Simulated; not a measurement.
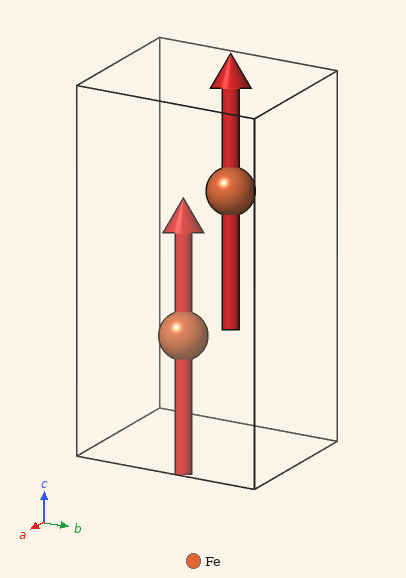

We look at a ball-and-stick model of the crystal slightly off an axis. Lines trace the edges of the simulation cell. Arrows are the site magnetic moments above 0.25 μB; longer means larger, and red and blue are up and down (without spin-orbit coupling the axis itself is arbitrary).

This is the state reached for Fe. All computed values are from DFT PBE, scalar-relativistic, plane waves, PAW. Settings: E_cut = 420 eV, k-grid 16×14×8, Gaussian smearing of 0.1 eV, collinear spins.

**Which kind of magnetic order is this?**

Ferromagnetic (within this cell). Site moments: 2 Fe +2.2 μB. The net spin moment of the whole cell is 4.3 μB.

It goes back to a structure listed in the Materials Project. It is drawn as it came out of a relaxation with DFT PBE, scalar-relativistic, plane waves, PAW.

Time and hardware: the PBE cell relaxation behind this (2 atoms in its input) took 5.1 min (wall time) on 2 threads of Intel Xeon Platinum 8488C (Sapphire Rapids), with a peak memory of 1.1 GiB. The host was shared, and the program was a development build.
